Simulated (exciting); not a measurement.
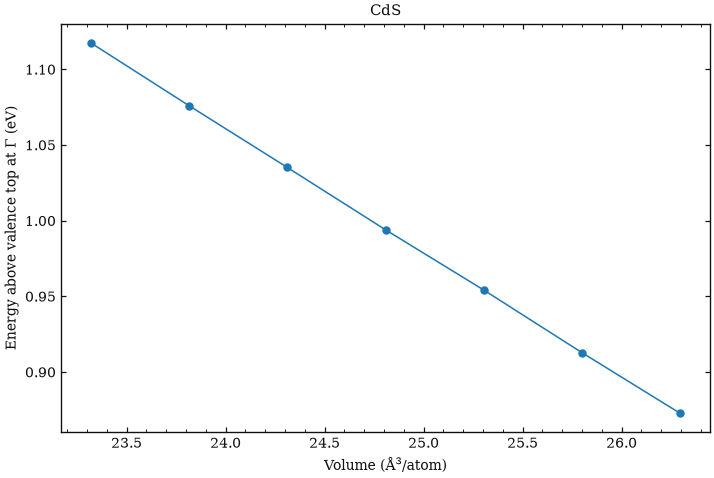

Lowest conduction level at Γ, counted from the valence-band top at Γ.

System: zincblende CdS, space group F-43m, 2 atoms in the primitive cell. The cell is scaled uniformly. exciting; PBEsol, all-electron LAPW+lo, shipped species files with second energy derivatives, valence relativity iora*, no spin polarisation, no spin-orbit coupling, 5×5×5 k mesh, Methfessel-Paxton smearing of 0.14 eV.

Q: How does this level move from 23.32 Å³/atom to 26.30 Å³/atom?

A: Γ falls by 0.25 eV.

Q: What is the deformation potential dE/d ln V?

A: A straight line against ln V has a slope of −2.0 eV at Γ.

The values:
```
       volume  Γ (eV)
23.32 Å³/atom    1.12
23.82 Å³/atom    1.08
24.31 Å³/atom    1.04
24.81 Å³/atom    0.99
25.30 Å³/atom    0.95
25.80 Å³/atom    0.91
26.30 Å³/atom    0.87
```

LDA, GGA and most meta-GGA functionals understate gaps. The usual form of CdS is wurtzite, though both occur.

Cost: 7 timed runs behind this (PBEsol equation of state; inputs of 2 atoms) needed 36 to 41 s of wall time each (median 39 s), on one thread of Intel Xeon Platinum 8488C (Sapphire Rapids). Launch command: `OMP_NUM_THREADS=1 exciting_smp`. The hosts were shared with other jobs, which can slow a run.
